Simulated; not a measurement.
GaP: several calculations on one system

Part 1: Vibrations

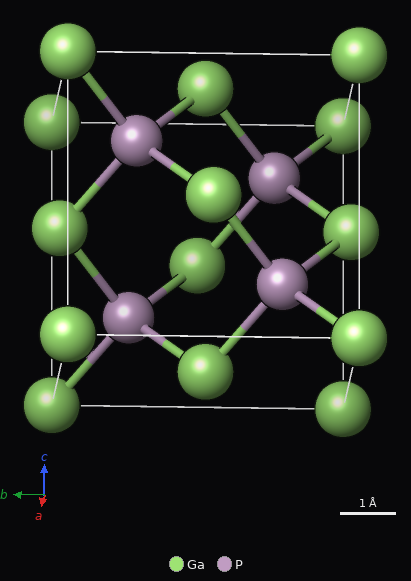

Lattice vibrations of solid GaP at 0.98 times its rest volume, space group F-43m (No. 216), at the zone centre. The picture is a ball-and-stick view of the conventional cell (4 times the calculation's cell), seen from a free direction. Lengths and directions refer to the drawn axes.

These are results of DFT LDA, scalar-relativistic, plane waves, PAW, not measurements. Set-up: plane-wave cutoff 420 eV; k-point mesh 8 × 8 × 8; occupations fixed; no spin polarisation.

Frequencies are those without the non-analytic (LO–TO) term.

### Give the spectrum at this point.

The calculation's cell holds 2 atoms, so there are 3 optical modes, in 1 level. The optical modes span T₂. No level is unstable.

```csv
level,symmetry,frequency (cm⁻¹),activity
1,T₂,374,infrared- and Raman-active
```

The modes drawn as arrows (one member of each degenerate set):

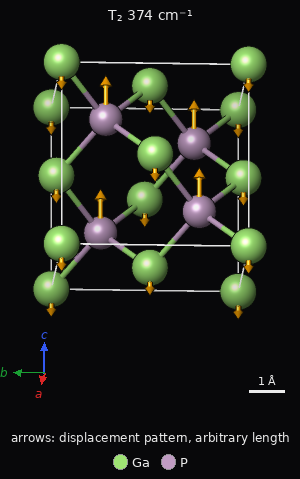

Part 2: One mode

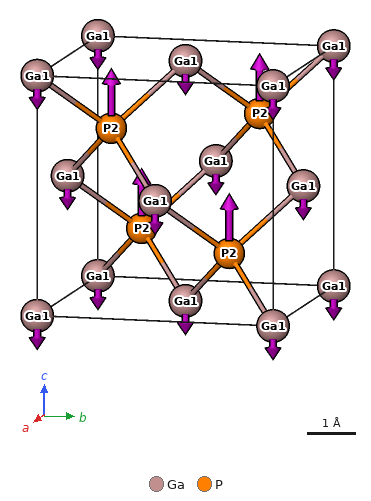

One vibrational mode of a crystal of GaP relaxed at 22 GPa at the zone centre. The purple arrows give the relative displacements of the atoms. The picture is a ball-and-stick view of the conventional cell (4 times the calculation's cell), seen slightly off an axis. Lengths and directions refer to the drawn axes.

All numbers below come from DFT LDA, scalar-relativistic, plane waves, PAW. Set-up: plane-wave cutoff 420 eV; k-point mesh 10 × 10 × 10; occupations fixed; target pressure 22 GPa; no spin polarisation.

Frequencies are those without the non-analytic (LO–TO) term.

Question: Give the symmetry, activity and frequency of this mode.

Answer: This is the T₂ mode (triply degenerate; one member of the set is drawn) at 447 cm⁻¹, the only optical level, infrared- and Raman-active by symmetry. The P sublattice moves against the Ga sublattice, along c; the kinetic energy is shared as P 69 %, Ga 31 %. Its infrared intensity is 10 (D/Å)²/amu for the set. The value is the transverse one; the longitudinal partner lies at 470 cm⁻¹.

Part 3: One mode

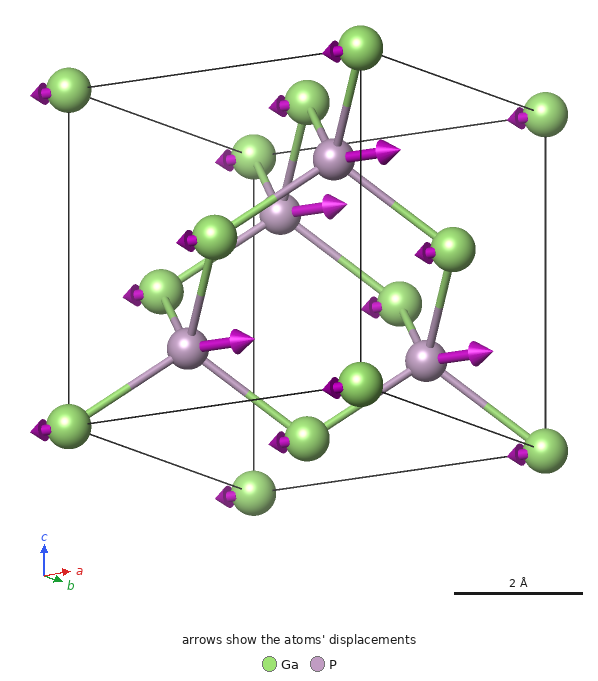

One vibrational mode of crystalline GaP at 1.02 times its rest volume at the zone centre. Displacements are drawn as purple arrows; their common scale and sign are arbitrary. A ball-and-stick model of the conventional cell (4 times the calculation's cell), seen from a free direction. Lengths and directions refer to the drawn axes.

Theory: DFT LDA, scalar-relativistic, plane waves, PAW.

The input:
```yaml
crystal:
  lattice:
    - [0.0, 2.7135026191, 2.7135026191]
    - [2.7135026191, 0.0, 2.7135026191]
    - [2.7135026191, 2.7135026191, 0.0]
  atoms:
    - { symbol: Ga, position: [0.0, 0.0, 0.0] }
    - { symbol: P, position: [0.75, 0.75, 0.75] }
basis:
  ecutwfc: 420
kpoints:
  mp_grid: { grid: [8, 8, 8] }
hamiltonian:
  xc: lda
scf:
  occupations: { method: fixed }
output:
  eigenvalues: true
phonons:
  method: dfpt
  dielectric: true
  rigid_motions: translations
  eigenvectors: true
```

Run as
```bash
dft run input.yaml --threads 1 --pin off --max-ram 3072MiB --backend cpu --events-out ev --progress --plain --runs-dir out
```

Frequencies are those without the non-analytic (LO–TO) term.

Give the symmetry, activity and frequency of this mode.

Answer. This is the T₂ mode (triply degenerate; one member of the set is drawn) at 356 cm⁻¹, the only optical level, infrared- and Raman-active by symmetry. The P sublattice moves against the Ga sublattice, along a; the kinetic energy is shared as P 69 %, Ga 31 %. Its infrared intensity is 14 (D/Å)²/amu for the set. The value is the transverse one; the longitudinal partner lies at 387 cm⁻¹.

Part 4: Softest mode

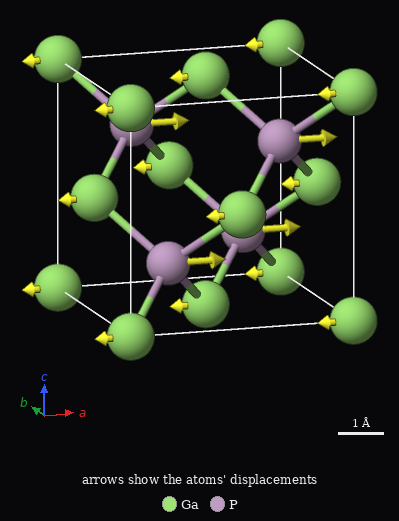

The lowest optical mode of crystalline GaP relaxed at 11 GPa, space group F-43m (No. 216), at the zone centre. The yellow arrows are the displacements of the atoms (eigenvector over the root of the mass), of arbitrary overall length and sign. Style: ball-and-stick. Shown: the conventional cell (4 times the calculation's cell), slightly off an axis. Lengths and directions refer to the drawn axes.

Level of theory: DFT LDA, scalar-relativistic, plane waves, PAW.

Input
```yaml
crystal:
  lattice:
    - [0.0, 2.6087779752, 2.6087779752]
    - [2.6087779752, 0.0, 2.6087779752]
    - [2.6087779752, 2.6087779752, 0.0]
  atoms:
    - { symbol: Ga, position: [0.0, 0.0, 0.0] }
    - { symbol: P, position: [0.75, 0.75, 0.75] }
basis:
  ecutwfc: 420
kpoints:
  mp_grid: { grid: [10, 10, 10] }
hamiltonian:
  xc: lda
scf:
  occupations: { method: fixed }
output:
  eigenvalues: true
phonons:
  method: dfpt
  dielectric: true
  rigid_motions: translations
  eigenvectors: true
```

Launched with:
```bash
dft run input.yaml --threads 1 --pin off --max-ram 3072MiB --backend cpu --events-out ev --progress --plain --runs-dir out
```

Frequencies are those without the non-analytic (LO–TO) term.

Q: Is the structure stable against all modes at this point?

A: Yes: this softest mode has a real frequency, and so have all others here. That speaks for this wave vector alone: the rest of the zone isn't judged here. This is the T₂ mode (triply degenerate; one member of the set is drawn) at 12.3 THz, the only optical level, infrared- and Raman-active by symmetry. The P sublattice moves against the Ga sublattice, along a; the kinetic energy is shared as P 69 %, Ga 31 %. Its infrared intensity is 12 (D/Å)²/amu for the set. The value is the transverse one; the longitudinal partner lies at 438 cm⁻¹.

Part 5: Softest mode

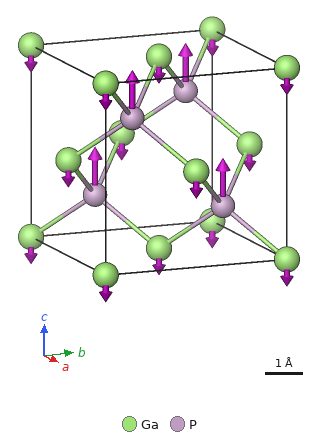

The lowest optical mode of a crystal of GaP relaxed at 5 GPa, space group F-43m (No. 216), at the zone centre. Displacements are drawn as purple arrows; their common scale and sign are arbitrary. Style: ball-and-stick. Shown: the conventional cell (4 times the calculation's cell), slightly off an axis. Lengths and directions refer to the drawn axes.

All numbers below come from an electronic-structure code, DFT LDA, scalar-relativistic, plane waves, PAW. Set-up: plane-wave cutoff 420 eV; k-point mesh 10 × 10 × 10; occupations fixed; target pressure 5 GPa; no spin polarisation.

Frequencies are those without the non-analytic (LO–TO) term.

Is the structure stable against all modes at this point?

Yes: this softest mode has a real frequency, and so have all others here. That speaks for this wave vector alone: the rest of the zone isn't judged here. This is the T₂ mode (triply degenerate; one member of the set is drawn) at 387 cm⁻¹, the only optical level, infrared- and Raman-active by symmetry. The P sublattice moves against the Ga sublattice, along c; the kinetic energy is shared as P 69 %, Ga 31 %. Its infrared intensity is 12 (D/Å)²/amu for the set. The value is the transverse one; the longitudinal partner lies at 416 cm⁻¹.

Run times: 5 timed runs behind this (LDA phonon) took 48 to 78 s of wall time each (median 70 s), on one thread of Arm Neoverse V1. The hosts were shared, and the program was a development build.
